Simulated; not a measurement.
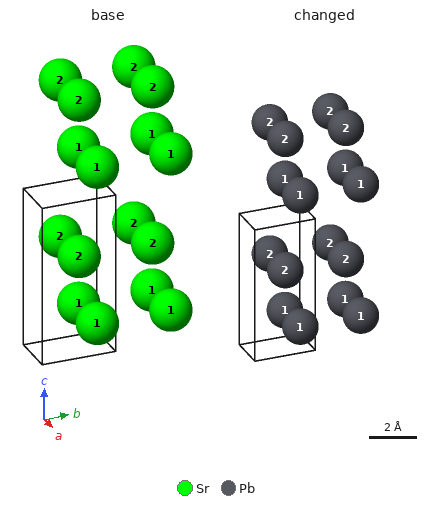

Left: solid Sr (set up in P6_3/mmc). Right: the same structure after one change, at the same scale. The picture is a spheres-only view of the cell of the calculation, repeated 2 × 2 × 2 with one cell outlined, seen slightly off an axis.

The calculation used DFT PBEsol, scalar-relativistic, plane waves, PAW. Settings: plane-wave cutoff 420 eV; occupations gaussian; smearing width 0.1 eV; no spin polarisation. The k-mesh is chosen for each cell (12×12×6, 12×12×8).

Which change leads from the left to the right?

Every strontium atom is replaced by lead, which gives Pb. Cell and atoms are relaxed again (to zero pressure within 0.1 GPa, forces under 0.01 eV/Å).

How do the computed properties respond?

The volume per atom goes from 52.40 to 29.88 Å³. Cell: a = b 4.195 → 3.456 Å (−17.6 %), c 6.879 → 5.777 Å (−16.0 %). Volume −43.0 %. The space group stays P6_3/mmc (No. 194).

Time and hardware: of two of the runs behind this (PBEsol cell relaxation; inputs of 2 atoms), the shorter took 36 s of wall time and the longer 52 s, on one thread of AMD EPYC 7571 or Arm Neoverse V1. The hosts were shared with other jobs. The program was a development build.
